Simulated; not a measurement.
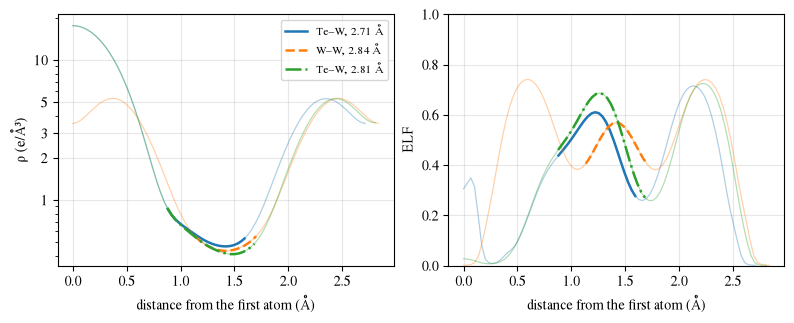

Te2W. Valence charge density (pseudo) and ELF along straight lines between neighbouring atoms. Thin, pale parts lie inside the atomic spheres.

Space group Pmn2₁; not relaxed (largest force 0.6 eV/Å).

Computed with an electronic-structure code, DFT HSE06, scalar-relativistic, plane waves, PAW.

In a PAW calculation such maps are meaningful between the atoms, not at the nuclei.

Q: What can be read from the curves?

A: Te–W (2.71 Å): ρ is about 0.47 e/Å³ halfway; the ELF is about 0.55 at the midpoint.
W–W (2.84 Å): ρ at the midpoint is about 0.43 e/Å³; the ELF reaches about 0.55 near the midpoint.
Te–W (2.81 Å): the density is about 0.42 e/Å³ at the midpoint; the ELF peaks at about 0.70 in the valence shell of Te, 1.3 Å from its nucleus, and is about 0.60 at the midpoint.

Run time: the HSE06 single point behind this (12 atoms in its input) took 29 min of wall time on 8 threads of Arm Neoverse V2. The host was shared with other jobs. The program was a development build.
